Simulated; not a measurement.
# Phonon calculation, with input and output: CdTe (part 2 of 2)

The same run, continued: CdTe (P6₃mc, 4 atoms in the cell); DFT, PBEsol, plane waves, PAW, no spin polarisation; cutoff 420 eV, 6×5×5 k-mesh, fixed occupations. The structure derives from a Materials Project entry. Some settings of this run were made unusual or wrong on purpose.

Geometry of the input (Å; fractional positions):
```
4.5846  0.0000  0.0000
-2.2923  3.9704  0.0000
0.0000  0.0000  7.5188
Cd 0.3333  0.6667  0.0003
Cd 0.6667  0.3333  0.5003
Te 0.3333  0.6667  0.3747
Te 0.6667  0.3333  0.8747
```

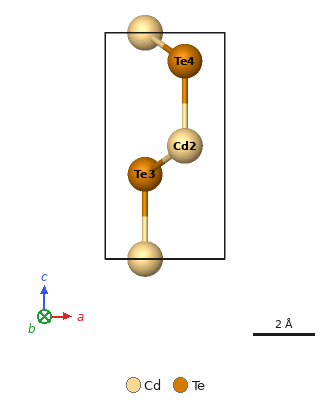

*The structure (ball-and-stick view of the cell of the calculation, along the b axis; atoms are numbered from 1 in the order of the input). An atom can appear more than once, as a periodic image.*

**Log, continued**
```
SCF iter   1: F=—  HF=-30172.664740 eV  |F-HF|=—  |Δ(HF+E_count)|=         —  Δρ=6.77e-5  dr2=5.04e-6  ethr=1.30e-8  ⟨swp⟩=3.0  Hψ=13994  notcnv=0  defer=333
preconditioner: auto → Resta (q_TF=auto, 2.451 Å⁻¹)  ε∞=3.8  [insulator: Δε(μ)=0.683 eV  Ē_g=11.297 eV  n_scr=34 (ndim 8)  ℏωp=19.0 eV  f_vac=0.183  ε∞_Penn≈3.8]
SCF iter   2: F=—  HF=-30172.664753 eV  |F-HF|=—  |Δ(HF+E_count)|=   1.27e-5  Δρ=3.37e-5  dr2=1.21e-6  ethr=7.01e-9  ⟨swp⟩=2.0  Hψ=3805  notcnv=0  defer=223
SCF iter   3: F=—  HF=-30172.664752 eV  |F-HF|=—  |Δ(HF+E_count)|=   2.13e-7  Δρ=6.42e-6  dr2=5.88e-8  ethr=1.68e-9  ⟨swp⟩=2.7  Hψ=5381  notcnv=0  defer=223
SCF iter   4: F=—  HF=-30172.664752 eV  |F-HF|=—  |Δ(HF+E_count)|=   2.51e-9  Δρ=1.27e-6  dr2=3.18e-9  ethr=8.17e-11  ⟨swp⟩=2.3  Hψ=4301  notcnv=0  defer=223
SCF iter   5: F=—  HF=-30172.664752 eV  |F-HF|=—  |Δ(HF+E_count)|=   1.61e-9  Δρ=3.89e-7  dr2=3.01e-10  ethr=4.41e-12  ⟨swp⟩=2.1  Hψ=4631  notcnv=0  defer=223
SCF iter   6: F=—  HF=-30172.664752 eV  |F-HF|=—  |Δ(HF+E_count)|=  3.89e-10  Δρ=9.29e-8  dr2=1.86e-11  ethr=1.00e-12  ⟨swp⟩=2.0  Hψ=3538  notcnv=0  defer=223
SCF iter   7: F=-30172.664752 eV  HF=-30172.664752 eV  |F-HF|=7.28e-12  |Δ(HF+E_count)|=  2.55e-11  Δρ=4.10e-8  dr2=1.94e-12  ethr=1.00e-12  ⟨swp⟩=6.0  Hψ=14112  notcnv=0
SCF 8 converged in 7 iterations: F = -30172.664752 eV  dr2 = 1.94e-12
iter 1 solved again at ethr=1.60e-12 eV; its pass at ethr=3.10e-3 eV (dr2=1.15e-9 eV) is discarded
SCF iter   1: F=—  HF=-30172.664747 eV  |F-HF|=—  |Δ(HF+E_count)|=         —  Δρ=6.64e-7  dr2=3.97e-10  ethr=1.60e-12  ⟨swp⟩=3.0  Hψ=13684  notcnv=0  defer=223
SCF iter   2: F=—  HF=-30172.664763 eV  |F-HF|=—  |Δ(HF+E_count)|=   1.57e-5  Δρ=3.50e-7  dr2=1.06e-10  ethr=1.00e-12  ⟨swp⟩=2.0  Hψ=5856  notcnv=0  defer=223
SCF iter   3: F=—  HF=-30172.664763 eV  |F-HF|=—  |Δ(HF+E_count)|=    0.00e0  Δρ=8.52e-8  dr2=1.09e-11  ethr=1.00e-12  ⟨swp⟩=1.0  Hψ=3120  notcnv=0  defer=223
SCF iter   4: F=-30172.664763 eV  HF=-30172.664763 eV  |F-HF|=3.64e-12  |Δ(HF+E_count)|=  1.82e-11  Δρ=2.39e-8  dr2=1.32e-12  ethr=1.00e-12  ⟨swp⟩=6.0  Hψ=13036  notcnv=0
SCF 9 converged in 4 iterations: F = -30172.664763 eV  dr2 = 1.32e-12
iter 1 solved again at ethr=1.32e-8 eV; its pass at ethr=3.10e-3 eV (dr2=9.48e-6 eV) is discarded
SCF iter   1: F=—  HF=-30172.664739 eV  |F-HF|=—  |Δ(HF+E_count)|=         —  Δρ=6.78e-5  dr2=5.06e-6  ethr=1.32e-8  ⟨swp⟩=3.0  Hψ=13969  notcnv=0  defer=333
SCF iter   2: F=—  HF=-30172.664757 eV  |F-HF|=—  |Δ(HF+E_count)|=   1.80e-5  Δρ=3.37e-5  dr2=1.21e-6  ethr=7.02e-9  ⟨swp⟩=2.0  Hψ=3813  notcnv=0  defer=223
SCF iter   3: F=—  HF=-30172.664757 eV  |F-HF|=—  |Δ(HF+E_count)|=   2.13e-7  Δρ=6.43e-6  dr2=5.91e-8  ethr=1.68e-9  ⟨swp⟩=2.6  Hψ=5321  notcnv=0  defer=223
SCF iter   4: F=—  HF=-30172.664757 eV  |F-HF|=—  |Δ(HF+E_count)|=   2.67e-9  Δρ=1.26e-6  dr2=3.17e-9  ethr=8.21e-11  ⟨swp⟩=2.2  Hψ=4014  notcnv=0  defer=223
SCF iter   5: F=—  HF=-30172.664757 eV  |F-HF|=—  |Δ(HF+E_count)|=   1.61e-9  Δρ=3.87e-7  dr2=2.97e-10  ethr=4.40e-12  ⟨swp⟩=2.1  Hψ=4711  notcnv=0  defer=223
SCF iter   6: F=—  HF=-30172.664757 eV  |F-HF|=—  |Δ(HF+E_count)|=  3.75e-10  Δρ=9.30e-8  dr2=1.86e-11  ethr=1.00e-12  ⟨swp⟩=2.0  Hψ=3529  notcnv=0  defer=223
SCF iter   7: F=-30172.664757 eV  HF=-30172.664757 eV  |F-HF|=1.09e-11  |Δ(HF+E_count)|=  2.91e-11  Δρ=4.15e-8  dr2=1.98e-12  ethr=1.00e-12  ⟨swp⟩=6.0  Hψ=14180  notcnv=0
SCF 10 converged in 7 iterations: F = -30172.664757 eV  dr2 = 1.98e-12
iter 1 solved again at ethr=1.60e-12 eV; its pass at ethr=3.10e-3 eV (dr2=1.15e-9 eV) is discarded
SCF iter   1: F=—  HF=-30172.664743 eV  |F-HF|=—  |Δ(HF+E_count)|=         —  Δρ=6.64e-7  dr2=3.98e-10  ethr=1.60e-12  ⟨swp⟩=3.0  Hψ=13767  notcnv=0  defer=223
SCF iter   2: F=—  HF=-30172.664759 eV  |F-HF|=—  |Δ(HF+E_count)|=   1.57e-5  Δρ=3.50e-7  dr2=1.06e-10  ethr=1.00e-12  ⟨swp⟩=2.0  Hψ=5856  notcnv=0  defer=223
SCF iter   3: F=—  HF=-30172.664759 eV  |F-HF|=—  |Δ(HF+E_count)|=  1.46e-11  Δρ=8.54e-8  dr2=1.10e-11  ethr=1.00e-12  ⟨swp⟩=1.0  Hψ=3120  notcnv=0  defer=223
SCF iter   4: F=-30172.664759 eV  HF=-30172.664759 eV  |F-HF|=0.00e0  |Δ(HF+E_count)|=  3.64e-12  Δρ=2.40e-8  dr2=1.34e-12  ethr=1.00e-12  ⟨swp⟩=6.0  Hψ=13040  notcnv=0
SCF 11 converged in 4 iterations: F = -30172.664759 eV  dr2 = 1.34e-12
iter 1 solved again at ethr=1.82e-8 eV; its pass at ethr=3.10e-3 eV (dr2=1.31e-5 eV) is discarded
SCF iter   1: F=—  HF=-30172.664733 eV  |F-HF|=—  |Δ(HF+E_count)|=         —  Δρ=6.39e-5  dr2=5.12e-6  ethr=1.82e-8  ⟨swp⟩=3.0  Hψ=14129  notcnv=0  defer=331
SCF iter   2: F=—  HF=-30172.664745 eV  |F-HF|=—  |Δ(HF+E_count)|=   1.22e-5  Δρ=3.05e-5  dr2=1.02e-6  ethr=7.11e-9  ⟨swp⟩=2.1  Hψ=5052  notcnv=0  defer=224
SCF iter   3: F=—  HF=-30172.664745 eV  |F-HF|=—  |Δ(HF+E_count)|=   1.83e-7  Δρ=7.75e-6  dr2=7.69e-8  ethr=1.42e-9  ⟨swp⟩=2.0  Hψ=5236  notcnv=0  defer=224
SCF iter   4: F=—  HF=-30172.664745 eV  |F-HF|=—  |Δ(HF+E_count)|=   4.13e-9  Δρ=2.00e-6  dr2=6.48e-9  ethr=1.07e-10  ⟨swp⟩=2.0  Hψ=5248  notcnv=0  defer=224
SCF iter   5: F=—  HF=-30172.664745 eV  |F-HF|=—  |Δ(HF+E_count)|=   1.17e-9  Δρ=7.72e-7  dr2=1.03e-9  ethr=9.00e-12  ⟨swp⟩=2.0  Hψ=5693  notcnv=0  defer=224
SCF iter   6: F=—  HF=-30172.664745 eV  |F-HF|=—  |Δ(HF+E_count)|=  6.55e-10  Δρ=2.27e-7  dr2=1.24e-10  ethr=1.43e-12  ⟨swp⟩=2.0  Hψ=5248  notcnv=0  defer=224
SCF iter   7: F=—  HF=-30172.664745 eV  |F-HF|=—  |Δ(HF+E_count)|=  1.38e-10  Δρ=7.10e-8  dr2=8.72e-12  ethr=1.00e-12  ⟨swp⟩=2.0  Hψ=3403  notcnv=0  defer=224
SCF iter   8: F=-30172.664745 eV  HF=-30172.664745 eV  |F-HF|=7.28e-12  |Δ(HF+E_count)|=  1.09e-11  Δρ=2.50e-8  dr2=1.04e-12  ethr=1.00e-12  ⟨swp⟩=6.0  Hψ=13061  notcnv=0
SCF 12 converged in 8 iterations: F = -30172.664745 eV  dr2 = 1.04e-12
iter 1 solved again at ethr=1.48e-12 eV; its pass at ethr=3.10e-3 eV (dr2=1.07e-9 eV) is discarded
SCF iter   1: F=—  HF=-30172.664746 eV  |F-HF|=—  |Δ(HF+E_count)|=         —  Δρ=6.19e-7  dr2=3.66e-10  ethr=1.48e-12  ⟨swp⟩=3.0  Hψ=13895  notcnv=0  defer=223
SCF iter   2: F=—  HF=-30172.664762 eV  |F-HF|=—  |Δ(HF+E_count)|=   1.56e-5  Δρ=3.05e-7  dr2=7.95e-11  ethr=1.00e-12  ⟨swp⟩=2.0  Hψ=5857  notcnv=0  defer=223
SCF iter   3: F=—  HF=-30172.664762 eV  |F-HF|=—  |Δ(HF+E_count)|=  1.46e-11  Δρ=7.95e-8  dr2=8.39e-12  ethr=1.00e-12  ⟨swp⟩=1.0  Hψ=3121  notcnv=0  defer=223
SCF iter   4: F=-30172.664762 eV  HF=-30172.664762 eV  |F-HF|=3.64e-12  |Δ(HF+E_count)|=  3.64e-12  Δρ=2.01e-8  dr2=8.90e-13  ethr=1.00e-12  ⟨swp⟩=6.0  Hψ=13019  notcnv=0
SCF 13 converged in 4 iterations: F = -30172.664762 eV  dr2 = 8.90e-13
SCF converged after 10 iterations
Free energy (F): -30172.664773 eV
Harris-Foulkes:  -30172.664773 eV  (|F-HF|=7.28e-12)
Internal energy: -30172.664773 eV  (E = F + TS)
E sigma→0 (E₀):  -30172.664773 eV
Fermi energy:    7.264766 eV
--- Per-component energies (eV) ---
  E_band       = -1591.507616
  E_kinetic    = 1371.461433
  E_local      = -10891.262926  (includes V_loc(G=0)·N_el)
  E_nonlocal   = -542.345498
  E_hartree    = 5480.780574
  E_xc         = -597.139636
  E_vxc        = -649.793004  (∫ρ·V_xc dr)
  E_paw        = -17197.907565  (= ΣΔE_a)
  E_vpaw       = -1841.128137  (= ΣTr[D̂ρ^β])
  E_aug_tail   = -0.000290  (compensation charges beyond the density's cutoff)
  E_ewald      = -7797.684414
  E_core_change = 1.433550  (= ΣΔE_core)
  E_smearing   = -0.000000  (= −TS)
  E_closure    = -0.000000  (closes the sum)
  Σ components = -30172.664773   (vs F -30172.664773, Δ=0.00e0)
--- Forces (eV/Å), atoms counted from 1 ---
  atom   1  Cd    -0.00263884    -0.00062026     0.00334430
  atom   2  Cd     0.00263884     0.00062026     0.00334430
  atom   3  Te    -0.00205199    -0.00038225    -0.00334382
  atom   4  Te     0.00205199     0.00038225    -0.00334382
  max |Σ_I F_I| component: 9.58e-7 eV/Å
--- Band table (eV; the first three rows and the last of 48) ---
  k-point 0: bands = ["-94.7304", "-94.7304", "-55.8235", "-55.8235", "-55.8234", "-55.8234", "-55.8230", "-55.8230", "-28.7202", "-28.7201", "-28.7173", "-28.7172", "-28.7169", "-28.7169", "-28.7098", "-28.7095", "-28.7092", "-28.7089", "-3.9404", "-3.5373", "-0.9835", "-0.9771", "-0.9770", "-0.9298", "-0.9298", "-0.7425", "-0.7421", "-0.7098", "-0.7093", "-0.3842", "2.8085", "6.4677", "6.4681", "7.1909", "7.2643", "7.2648", "7.9475", "8.8219", "11.7608", "11.7609", "11.9796", "12.9478", "12.9479", "14.4483"]
  k-point 1: bands = ["-94.7304", "-94.7304", "-55.8235", "-55.8235", "-55.8234", "-55.8234", "-55.8230", "-55.8230", "-28.7202", "-28.7201", "-28.7173", "-28.7172", "-28.7169", "-28.7169", "-28.7097", "-28.7095", "-28.7092", "-28.7090", "-3.9011", "-3.5739", "-0.9735", "-0.9734", "-0.9584", "-0.9353", "-0.9352", "-0.7386", "-0.7382", "-0.7121", "-0.7117", "-0.4967", "3.1356", "6.2593", "6.5349", "6.5353", "7.1773", "7.1777", "8.7384", "8.9031", "11.7775", "11.8346", "11.8346", "12.7680", "12.7682", "14.1508"]
  k-point 2: bands = ["-94.7304", "-94.7304", "-55.8235", "-55.8235", "-55.8234", "-55.8234", "-55.8230", "-55.8230", "-28.7202", "-28.7201", "-28.7173", "-28.7173", "-28.7169", "-28.7169", "-28.7097", "-28.7096", "-28.7091", "-28.7090", "-3.7982", "-3.6726", "-0.9631", "-0.9631", "-0.9486", "-0.9485", "-0.8722", "-0.7292", "-0.7288", "-0.7190", "-0.7186", "-0.7081", "3.9623", "5.0572", "6.7184", "6.7188", "6.9624", "6.9629", "9.1132", "9.2402", "11.9879", "12.0552", "12.0553", "12.3981", "12.3982", "13.0035"]
  k-point 47: bands = ["-94.7304", "-94.7304", "-55.8235", "-55.8235", "-55.8234", "-55.8234", "-55.8231", "-55.8231", "-28.7199", "-28.7199", "-28.7172", "-28.7172", "-28.7170", "-28.7170", "-28.7094", "-28.7094", "-28.7090", "-28.7090", "-3.4903", "-3.4515", "-0.9057", "-0.8907", "-0.8803", "-0.8626", "-0.7684", "-0.7568", "-0.7178", "-0.7107", "-0.3649", "-0.2952", "2.9000", "3.0844", "5.3179", "5.6992", "5.7549", "6.1379", "9.5405", "9.9491", "11.1793", "11.4274", "12.8082", "13.9008", "14.2950", "14.8304"]
--- Phonons: 12 displaced members + reference (amplitude 0.0025 Å, Σ member SCF iterations 68) ---
  symmetry images taken by strict's conditions (phonons.symmetry_images: auto; settled by no image being taken that strict refuses)
  ASR residual: 9.594e-5 → 0.000e0 eV/Å²; symmetrization residual: 3.010e-5 eV/Å²
  largest component of a force at the reference: 3.3e-3 eV/Å
  ASR residual per site (eV/Å²): 7.25e-5 7.25e-5 9.59e-5 9.59e-5
  Γ frequencies (cm⁻¹): 0.00 0.00 0.00 27.11 27.21 106.27 139.99 141.20 141.24 142.20 142.24 143.18
  density of states and harmonic sums: on the 16×16×8 q-mesh, interpolated from the force constants of a 1×1×1 supercell (no non-analytic term)
  largest difference from the sums on the solved wave vectors: F 5.38e-1 eV, S 7.96e-4 and C_V 2.58e-4 eV/K
  zero-point energy: 0.074286 eV/cell   skipped modes (ω ≤ 0): 3   left out of the sums: 1.22e-4 of the cell's modes: C_V's classical limit lies that fraction below 3 k_B per atom; for a crystal, a wire or a layer, F and S can be off by more, and a phonons.interpolated_qmesh denser along its periods is the remedy for the sampling
```

**What the run reported**

| quantity | value |
| --- | --- |
| outcome | converged |
| space group (tolerance 0.01 Å) | P6₃mc (186) |
| electrons treated | 72 |
| free energy | −30172.6648 eV |
| Fermi energy | 7.265 eV |
| gap on the k-point mesh | 0.68 eV |
| largest force (length of the vector) | 0.004 eV/Å |
| wall time | 1.7 min |
| peak memory | 0.68 GiB |

**Remarks**

This input holds a deliberate fault: a mesh that breaks the symmetry (`kpoints.mp_grid.grid`). It hardly changed the energy here: the run converged to that of the sound run within 1 meV per atom. The program warns: the k-point mesh lowers the symmetry that the run can use.

Hardware for the timed run behind this: one thread of AMD EPYC 9R45 (Zen 5). The host was shared, and the program was a development build.
